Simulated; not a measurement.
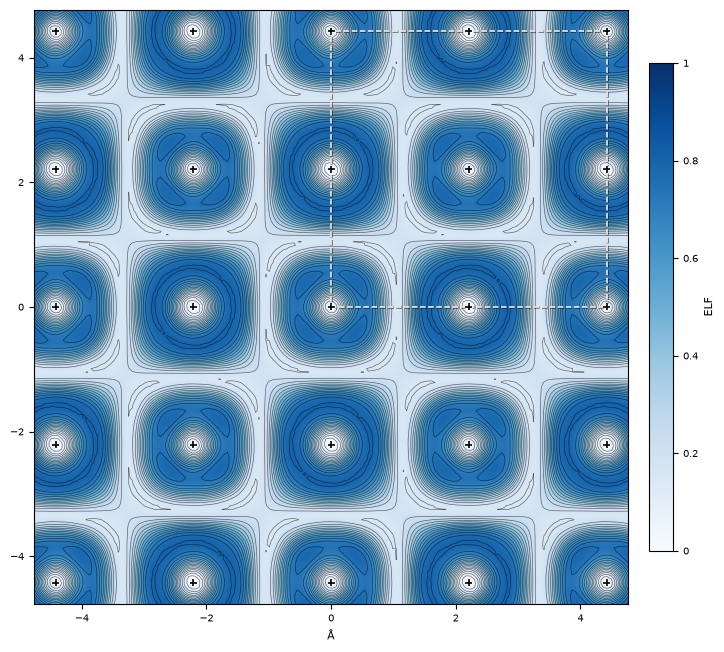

The ELF on a plane through atoms (crosses mark nuclei in the plane).

Level of theory: DFT LDA, scalar-relativistic, plane waves, PAW.

Candidates:
A. NbN, a = 4.42 Å, b = 4.42 Å, c = 4.42 Å, α = 90.00°, β = 90.00°, γ = 90.00°. Space group Fm-3m; computed pressure about −14 GPa in this cell.
B. Al2Ru, a = 3.15 Å, b = 3.15 Å, c = 8.47 Å, α = 90.00°, β = 90.00°, γ = 90.00°. Space group I4/mmm; a cell that goes back to a database of computed crystals (as listed there, or changed since), not necessarily the ambient phase; computed pressure about −8 GPa in this cell; computed without spin polarisation.

> Which system is this?

Candidate A: NbN on the (100) plane of the conventional cell, which holds Nb and N. Nb–N (2.21 Å): the ELF peaks at about 0.80 in the valence shell of N, 0.6 Å from its nucleus, and is about 0.15 at the midpoint (no shared electron pair shows on this line).

Of two timed runs behind this (LDA single point; inputs of 2 to 3 atoms), the shorter took 17 s of wall time and the longer 72 s, on one thread of Arm Neoverse V1 or Arm Neoverse V2. The hosts were shared with other jobs. The program was a development build.
